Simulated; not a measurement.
System: TiCo2, space group Fd-3m (No. 227), 6 atoms in the cell.

```
Ti Co
1.0
     0.00000    3.34369    3.34369
     3.34369    0.00000    3.34369
     3.34369    3.34369    0.00000
Ti Co
2 4
Direct
  0.50000 0.50000 0.50000
  0.75000 0.75000 0.75000
  0.12500 0.12500 0.12500
  0.62500 0.12500 0.12500
  0.12500 0.12500 0.62500
  0.12500 0.62500 0.12500
```

Method: DFT r2SCAN, scalar-relativistic, plane waves, PAW, spin-polarised, 10×10×10 k mesh, 500 eV cutoff, Gaussian smearing of 0.1 eV.

What does the calculation give for the electronic structure? The path is Γ–X–U|K–Γ–L–W–X.

A metal: bands cross the Fermi level along this path. Bands cross the Fermi level on Γ–X, K–Γ, Γ–L and L–W, and not on X–U and W–X. The density of states at the Fermi level isn't well fixed here: it changes fast, and within 0.3 eV it runs from 3.6 to 9.1 per eV and cell. By projected weight, the states within 0.3 eV of the Fermi level are Co 3d (60 %) and Ti 3d (35 %).

The run may have settled in a state above the lowest, so this need not be the ground state.

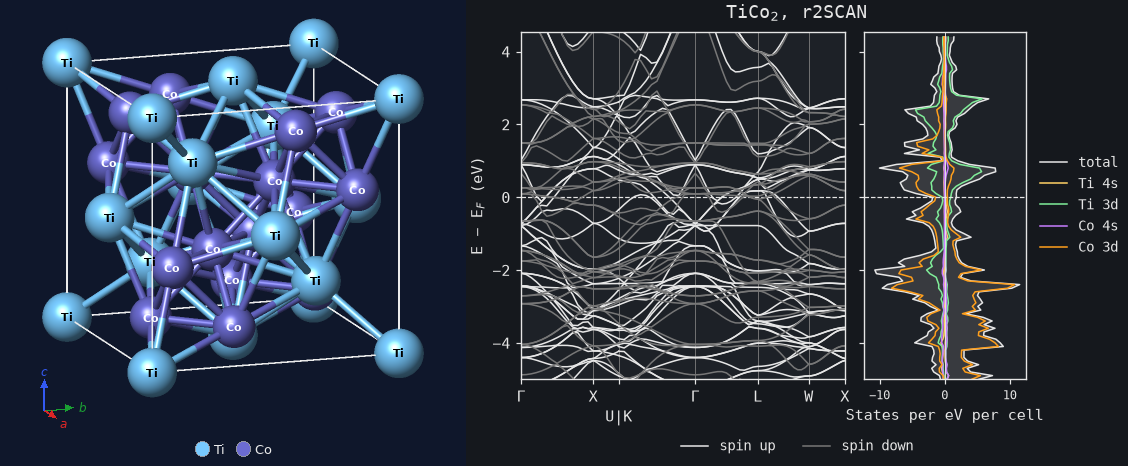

Band structure and density of states, beside the structure. Energies are counted from the Fermi level. The partial curves are projected on Löwdin-orthogonalised atomic shells. Spin-down states are drawn negative.

A run of the calculation behind this (6 atoms in its input, 2 SCF iterations) took 4.1 min of wall time on one thread of AMD EPYC 7R43 (Zen 3), with a peak memory of 1 GiB. The command was `dft run input.yaml --threads 1 --pin off --max-ram 2560MiB --backend cpu --events-out ev --progress --plain --runs-dir out`. The host was shared, and the program was a development build.
